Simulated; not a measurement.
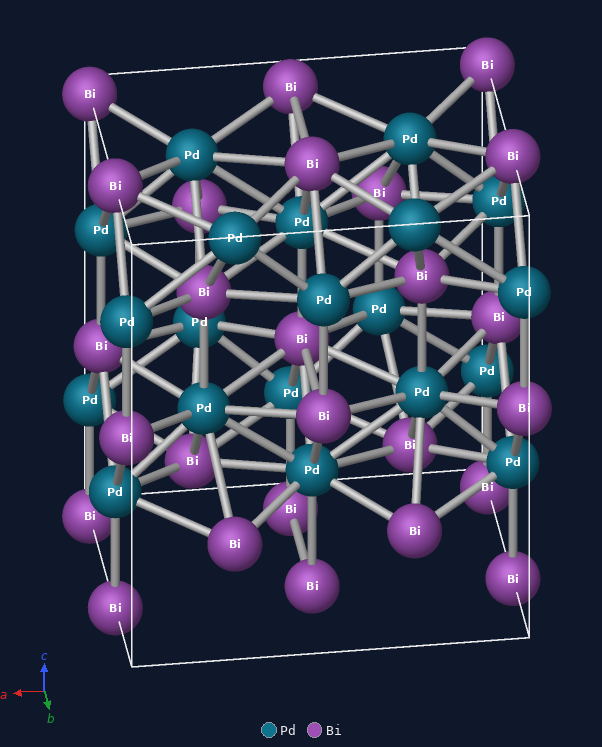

Ball-and-stick model, viewed from a general direction. The box is the conventional unit cell; atoms on or close to its faces, edges and corners are drawn wherever they repeat. Cell: a = 8.823 Å, b = 7.299 Å, c = 10.804 Å, α = 90.00°, β = 90.00°, γ = 90.00°.

Give a description of the structure.

The structure is one of BiPd. It is base-centred orthorhombic, space group Cmc2_1 (No. 36). In the cell are 16 Bi, 16 Pd, which makes 16 formula units. Around each Pd lie seven Bi and two Pd (about 2.8 to 3.3 Å to Bi, 2.7 to 3.1 Å to Pd). Bi takes three kinds of site: 4a with seven Pd and one Bi (about 2.8 to 3.0 Å to Pd, 3.3 Å to Bi); 4a with seven Pd and one Bi (about 2.9 to 3.3 Å to Pd, 3.3 Å to Bi); 8b with seven Pd at about 2.8 to 3.1 Å. The bonds build a three-dimensional framework.

The geometry is that of a structure as deposited in the Crystallography Open Database, scaled to 104.1 % of the listed volume, without relaxation. A calculation with the program used it as input.

At this level of theory the cell isn't at rest (force components up to 0.6 eV/Å), so its distances can differ from those at equilibrium, the more so the softer the solid.

The run behind this (16 atoms in its input) took 2 min of wall time on one thread (processor not recorded). The program was a development build.
